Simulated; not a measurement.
Here is a crystal structure:

```xyz
6
Lattice="3.3275 0.0000 0.0000 0.0000 3.3275 0.0000 0.0000 0.0000 4.9104" Properties=species:S:1:pos:R:3 pbc="T T T"
Hf    0.0000    0.0000    0.0000
O     0.0000    1.6638    1.2276
O     1.6638    0.0000    1.2276
Hf    1.6638    1.6638    2.4552
O     1.6638    0.0000    3.6828
O     0.0000    1.6638    3.6828
```

**Describe what this structure looks like.**

The structure is one of HfO2. The atoms follow space group I4/mmm (No. 139); the Bravais lattice is body-centred tetragonal. Content of the cell: 2 Hf, 4 O (Z = 2). The Hf atoms are each bonded to eight O in a cubic arrangement at 2.07 Å. The coordination shell of O holds four Hf in a tetrahedral arrangement at 2.07 Å. Not all metal-metal contacts are counted. The bonds build a three-dimensional framework.

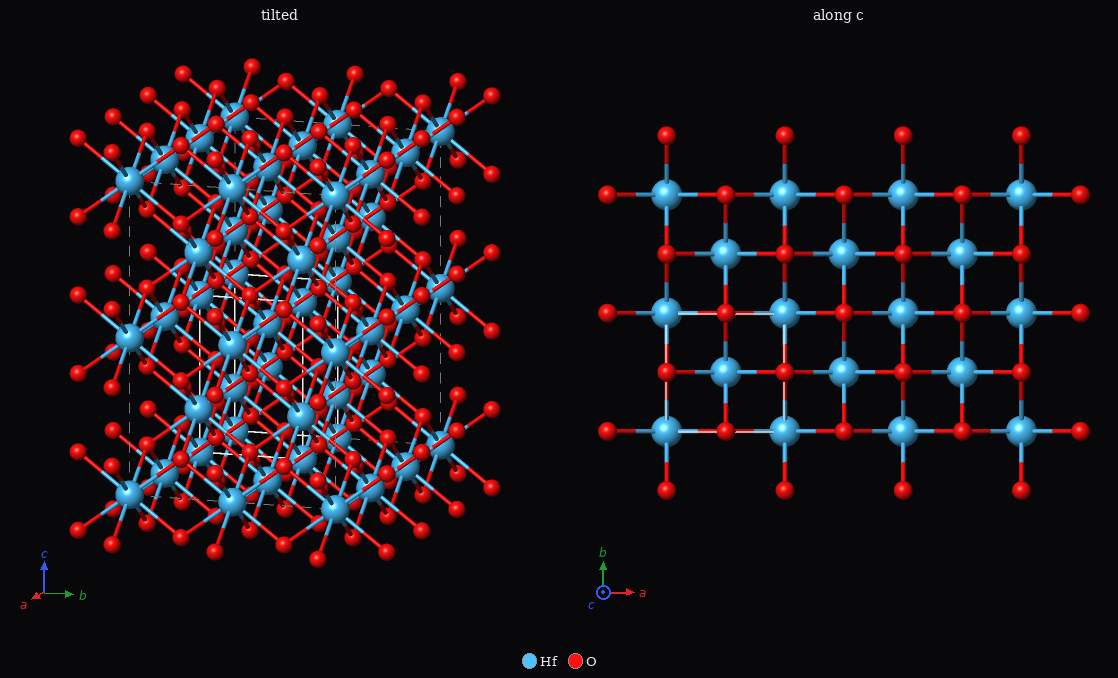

A ball-and-stick rendering, viewed slightly off an axis and along the c axis. A 3×2×2 array of cells is drawn; the conventional unit cell has the solid edges. A few atoms beyond the faces are included. Colours: hafnium blue, oxygen red.

The model was built from a structure as deposited in the Crystallography Open Database. The cell was then strained or its atoms displaced on purpose. It was run through an electronic-structure code as a DFT input.

At this level of theory the cell isn't at rest (compressed, at 68 GPa), so its distances can differ from those at equilibrium, the more so the softer the solid.

Timing: the r2SCAN single point behind this (3 atoms in its input) took 11 s of wall time on one thread of Intel Xeon at 2.5 GHz (Skylake/Cascade Lake), with a peak memory of 0.43 GiB. Launch command: `dft run input.yaml --threads 1 --pin off --max-ram 2560MiB --backend cpu --events-out ev --progress --plain --runs-dir out`. The host was shared, so the time is rough. The program was a development build.
